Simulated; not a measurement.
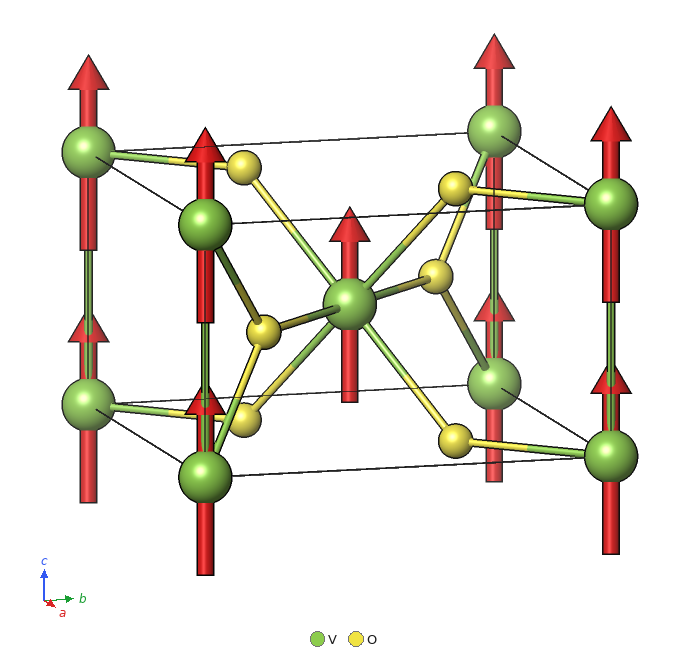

Ball-and-stick representation of a periodic structure, projected slightly off an axis. The parallelepiped is the simulation cell. Arrows are the site magnetic moments above 0.25 μB (those induced on non-metal atoms are left out); longer means larger, and red and blue are up and down (without spin-orbit coupling the axis itself is arbitrary).

This is the state reached for VO2. Computational set-up: DFT LDA, scalar-relativistic, plane waves, PAW, wavefunction cutoff 420 eV, 8×8×12 k-points, Gaussian smearing of 0.1 eV, collinear spins.

How are the moments ordered?

Ferromagnetic (within this cell). Site moments: 2 V +0.5 μB. The net spin moment of the whole cell is 1.2 μB, including what lies between the atoms and on sites without an arrow.

The model was built from a structure as deposited in the Crystallography Open Database. What is shown is the relaxed result from DFT LDA, scalar-relativistic, plane waves, PAW.

Time and hardware: the LDA cell relaxation behind this (6 atoms in its input) took 46 s on 4 threads of Intel Xeon Platinum 8259CL (Skylake/Cascade Lake), with a peak memory of 0.66 GiB. The host was shared with other jobs. The program was a development build.
